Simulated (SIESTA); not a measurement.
## SnS2: 7 runs along one coordinate

System: SnS2 (3 atoms in the cell).
Method: Kohn-Sham DFT of a periodic cell, PBEsol, PseudoDojo 0.4 standard, converted to PSML, no spin polarisation (SIESTA 5.4.2).

The 7 runs differ only in the geometry, by an even scaling of the cell at fixed fractional positions. The structure derives from an entry of the Crystallography Open Database.

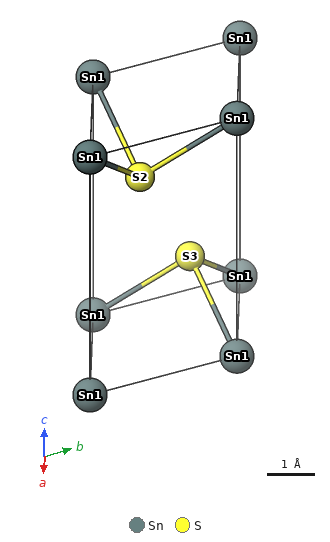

Figure 1. The structure of run 4 (ball-and-stick view of the cell of the calculation, seen at an oblique angle; atoms are numbered from 1 in the order of the input).

## Input of run 4
```
SystemName                      SnS2
SystemLabel                     SnS2
NumberOfSpecies                 2
NumberOfAtoms                   3
%block ChemicalSpeciesLabel
  1  50 Sn
  2  16 S
%endblock ChemicalSpeciesLabel

LatticeConstant                 1.0 Ang
%block LatticeVectors
     3.6390000000     0.0000000000     0.0000000000
    -1.8195000000     3.1514664444     0.0000000000
     0.0000000000     0.0000000000     5.8680000000
%endblock LatticeVectors
AtomicCoordinatesFormat         Fractional
%block AtomicCoordinatesAndAtomicSpecies
     0.0000000000     0.0000000000     0.0000000000  1  Sn
     0.6666666667     0.3333333333     0.7500000000  2  S
     0.3333333333     0.6666666667     0.2500000000  2  S
%endblock AtomicCoordinatesAndAtomicSpecies

%block kgrid.MonkhorstPack
    8   0   0  0.0
    0   8   0  0.0
    0   0   5  0.0
%endblock kgrid.MonkhorstPack
XC.Functional                   GGA
XC.Authors                      PBEsol
PAO.BasisSize                   DZP
PAO.EnergyShift                 0.003 Ry
Mesh.Cutoff                     500 Ry
OccupationFunction              FD
ElectronicTemperature           0.05 eV
MaxSCFIterations                120
SCF.MustConverge                false
SCF.Mixer.Method                Pulay
SCF.Mixer.Weight                0.25
SCF.Mixer.History               8
SCF.DM.Tolerance                5.0e-05
SCF.H.Tolerance                 1.0e-03 eV
WriteForces                     true
Charge.Mulliken                 end
Charge.Hirshfeld                end
Charge.Voronoi                  end
SaveRho                         true
SaveElectrostaticPotential      true
%block PAO.Basis
  Sn 4
  n=5 0 2
    6.406 0.000
  n=5 1 2
    8.599 0.000
  n=4 2 2
    3.767 0.000
  n=5 2 1
    8.599
%endblock PAO.Basis
```

Command:
```bash
siesta SnS2.fdf > SnS2.out 2>&1
```

Run 2 has the same physical settings and fractional positions; its lattice vectors (Å) are:
```
   3.589818    0.000000    0.000000
  -1.794909    3.108874    0.000000
   0.000000    0.000000    5.788693
```

## Results, with one run withheld

```csv
run,volume per atom (Å³),"free energy per atom, from the lowest run given (meV)",pressure (GPa),gap on the mesh (eV)
1,21.086,51.82,8.96,1.45
2,21.535,?,?,?
3,21.983,14.84,4.47,1.37
4,22.432,5.04,2.58,1.32
5,22.880,0.28,0.86,1.28
6,23.329,0.00,−0.62,1.24
7,23.778,3.72,−1.97,1.20
```

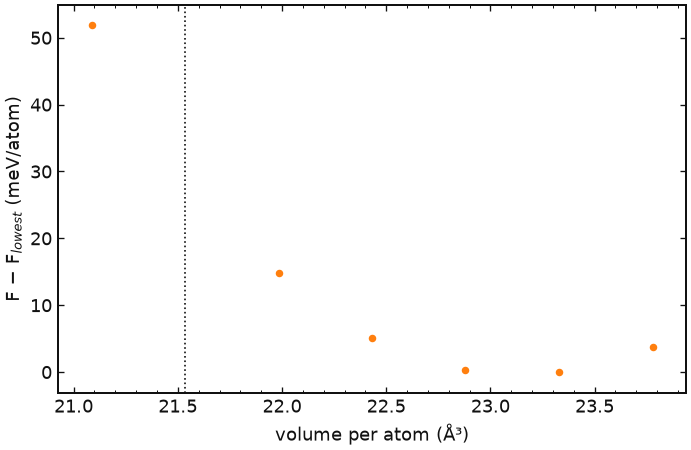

Figure 2. Free energy per atom of the runs given; the dotted line marks run 2.

What should run 2 give?

A cubic polynomial in V^(−2/3) (the Birch–Murnaghan form), fitted to the 6 runs given, misses them by at most 0.01 meV per atom. With x = V^(−2/3) − 0.12528 Å⁻², it reads F = 3.3099 + 3530.5 x + 8.4424e+05 x² + 2.282e+06 x³ (meV per atom). At run 2 it gives 30.18 meV per atom, and the run itself gives 30.19. The slope of the fit gives a pressure −dF/dV of 6.56 GPa there, and the run prints 6.55 GPa. The fit has its minimum at 23.133 Å³ per atom, where V d²F/dV² gives 77.5 GPa. Cell shape and fractional positions are held, so this is the stiffness under even scaling; the relaxed bulk modulus wasn't computed and can be far lower in a crystal of layers, chains or molecules like this one. The gap on the mesh goes, without turning, from 1.45 eV in run 1 to 1.20 eV in run 7; run 2 has 1.41 eV. These are gaps of this functional on this mesh, which can miss the band edges; they aren't the measured gap.

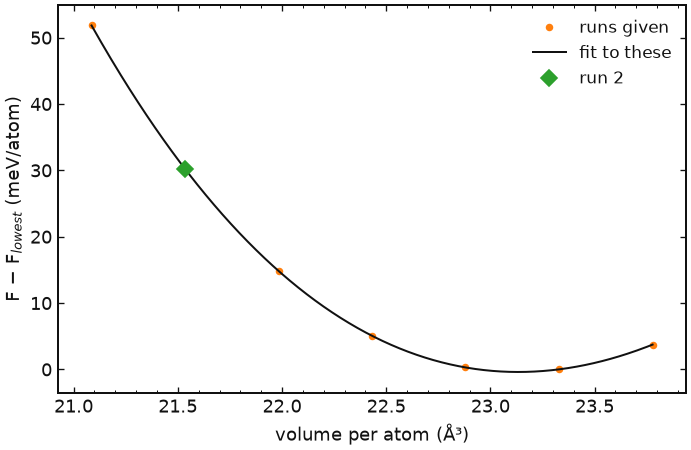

Figure 3. The fit and the withheld run.

## Some lines of the output (run 2)
```
[...]
outcell: Cell volume (Ang**3)        :     64.6035
stepf: Fermi-Dirac step function
siesta: Etot    =     -2738.668921
siesta: FreeEng =     -2738.668921
        iscf     Eharris(eV)        E_KS(eV)     FreeEng(eV)     dDmax    Ef(eV) dHmax(eV)
siesta: E_KS(eV) =            -2739.5639
siesta: E_KS - E_eggbox =     -2739.5639
siesta: Etot    =     -2739.563871
siesta: FreeEng =     -2739.563871
siesta:         Fermi =      -5.142623
siesta: Cell volume =         64.603505 Ang**3
    Orbital volume contribution        =           2.613558 eV
```

Notes: Points of doubt noted for this run: mulliken charges of long orbitals. With a small basis of atomic orbitals these values can differ much from converged plane-wave results.

Run times: 7 timed runs behind this (PBEsol single point; inputs of 3 atoms) took 54 to 63 s of wall time each (median 61 s), on one thread of Intel Xeon Platinum 8259CL (Skylake/Cascade Lake). The hosts were shared with other jobs, which can slow a run.
